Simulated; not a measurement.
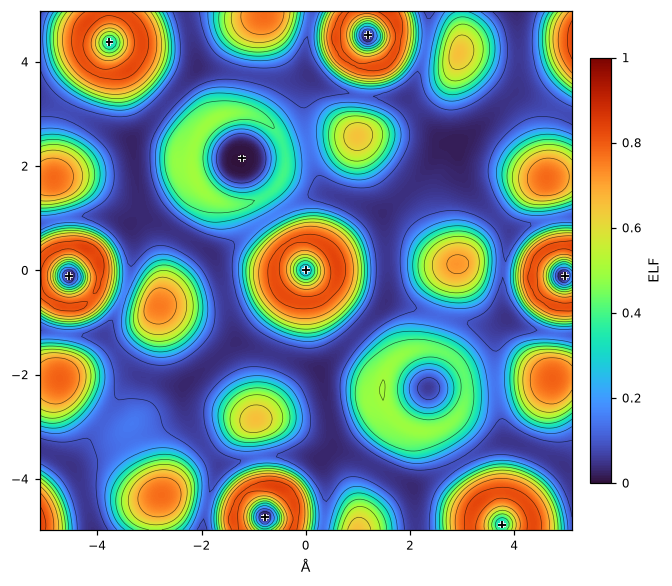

The electron localisation function on a plane through atoms (crosses mark nuclei in the plane).

All numbers below come from DFT PBEsol, scalar-relativistic, plane waves, PAW.

Candidates:
A. ZrPbO₃, a = 4.30 Å, b = 8.43 Å, c = 8.44 Å, α = 90.00°, β = 90.53°, γ = 90.00°. Space group Pm; a cell that goes back to a database of computed crystals (as listed there, or changed since), not necessarily the ambient phase; computed pressure about −6 GPa in this cell.
B. Si, a = 5.43 Å, b = 5.43 Å, c = 5.43 Å, α = 90.00°, β = 90.00°, γ = 90.00°. Space group Fd-3m.

> Which candidate gave the map?

Candidate A: ZrPbO₃ on the (111) plane of the calculation cell, which holds Zr, Pb and O.

Of two timed runs behind this, the shorter took 5 s of wall time and the longer 2 min, on 1 to 4 threads of Intel Xeon 6975P-C (Granite Rapids) or Intel Xeon Platinum 8259CL (Skylake/Cascade Lake). Shared hosts; development build.
